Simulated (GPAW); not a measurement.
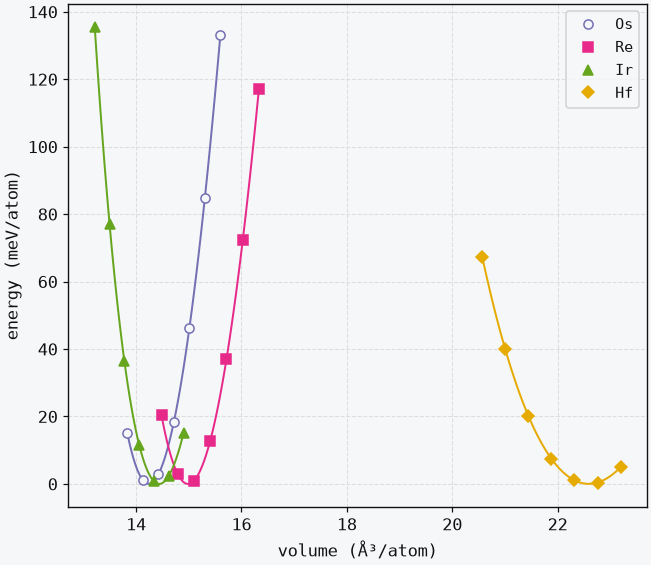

Plotted: energy against volume, with one curve for each element, for Hf, Ir, Os and Re (all in space group Fm-3m (No. 225)).

Computed with GPAW 26.7.0: PAW DFT in plane waves, on a grid or in atomic orbitals, no spin polarisation; energies at scaled volumes of the given cell, shape and fractions fixed, counted from the fit's minimum, third-order Birch-Murnaghan fit. Level: PBE.

occupations Fermi–Dirac; smearing width 0.05 eV; potentials GPAW PAW data sets (gpaw data 1.2.1); wave cutoff 600 eV.

Settings that differ: Os: k mesh 12×12×12; Re: k mesh 12×12×12; Ir: k mesh 12×12×12; Hf: k mesh 10×10×10.

The numbers behind the figure:

Os:
```
volume (Å³/atom)  energy (meV/atom)
           13.83                 15
           14.13                  1
           14.42                  3
           14.72                 18
           15.01                 46
           15.30                 85
           15.60                133
```

Re:
```
volume (Å³/atom)  energy (meV/atom)
           14.48                 20
           14.79                  3
           15.10                  1
           15.41                 13
           15.72                 37
           16.02                 72
           16.33                117
```

Ir:
```
volume (Å³/atom)  energy (meV/atom)
           13.22                136
           13.50                 77
           13.78                 36
           14.06                 12
           14.34                  1
           14.62                  2
           14.90                 15
```

Hf:
```
volume (Å³/atom)  energy (meV/atom)
           20.57              67.29
           21.01              39.87
           21.44              20.15
           21.88               7.43
           22.32               1.04
           22.76               0.40
           23.20               4.94
```

Time and hardware: 4 timed runs behind this (PBE equation of state) took 29 s to 1.7 min of wall time each, on one thread of various AMD EPYC, Arm Neoverse and Intel Xeon processors. The hosts were shared with other jobs.
